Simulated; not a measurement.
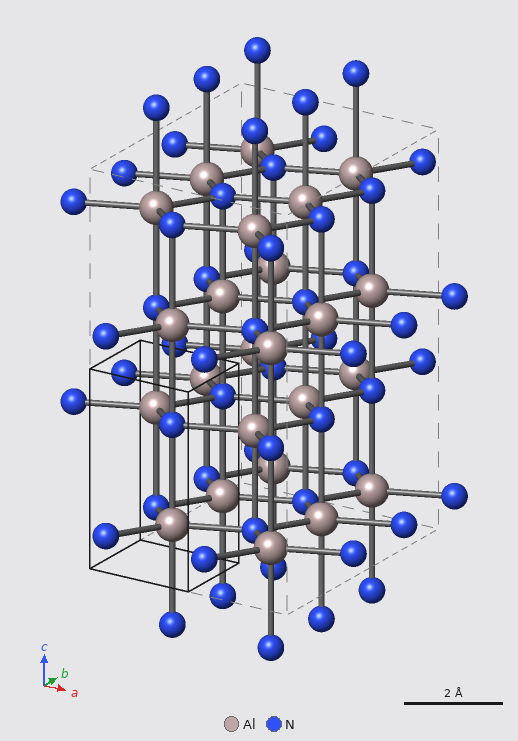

The crystal in a ball-and-stick representation, seen slightly off an axis. Solid lines give the conventional unit cell, repeated here 2×3×2 times. A few atoms beyond the faces are included.

- The solid is AlN.
- The structure has P6_3/mmc (No. 194) symmetry and a primitive hexagonal lattice.
- Counting shared atoms by their share gives 2 Al, 2 N, or 4 atoms.
- The coordination shell of Al holds five N in a distorted trigonal bipyramidal arrangement at about 1.8 to 2.1 Å. Each N has five Al in a distorted trigonal bipyramidal arrangement at about 1.8 to 2.1 Å.
- The bonds build a three-dimensional framework.

Its origin is a structure listed in the Materials Project. The cell was then strained or its atoms displaced on purpose. The program was used for an electronic-structure calculation on it.

At this level of theory the cell isn't at rest (compressed, at 37 GPa), so its distances can differ from those at equilibrium, the more so the softer the solid.

Run time: the PBE single point behind this (4 atoms in its input) took 0.84 s of wall time on one thread (processor not recorded). The command was `dft run input.yaml --threads 1 --pin off --max-ram 1331MiB --backend cpu --events-out ev --progress --plain --runs-dir out`. The program was a development build.
